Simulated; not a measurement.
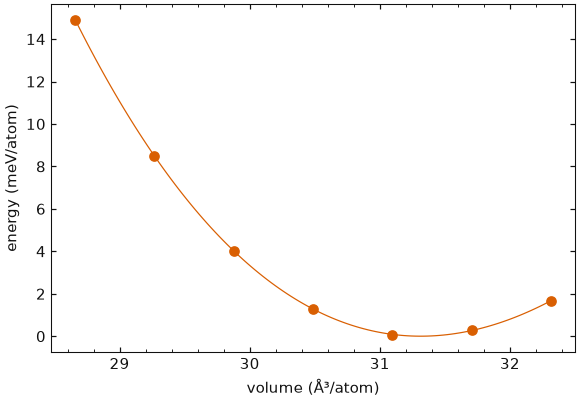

The figure shows the energy against volume for RbCl, space group Pm-3m (No. 221).

Cell as given: a = 3.936 Å, b = 3.936 Å, c = 3.936 Å, α = 90.00°, β = 90.00°, γ = 90.00°; 2 atoms.

Calculation: plane-wave DFT, spinors without magnetism; energies at scaled volumes of the given cell, shape and fractions fixed, counted from the fit's minimum, third-order Birch-Murnaghan fit. Level: HSE06, spin-orbit coupling, no spin polarisation.

| setting | value |
| --- | --- |
| k mesh | 4×4×4 |
| occupations | Fermi–Dirac |
| smearing width | 0.025 eV |
| potentials | built-in PAW |
| wave cutoff | 420 eV |
| density cutoff | 1680 eV |

What equilibrium volume and bulk modulus follow from the curve?

A third-order Birch–Murnaghan fit gives V0 = 31.31 Å³/atom, B0 = 17.8 GPa and B′ = 5.0.

Run time: a run of the HSE06 equation of state with spin-orbit coupling behind this (2 atoms in its input) took 5 min of wall time on one thread of Intel Xeon 6975P-C (Granite Rapids). The host was shared, and the program was a development build.
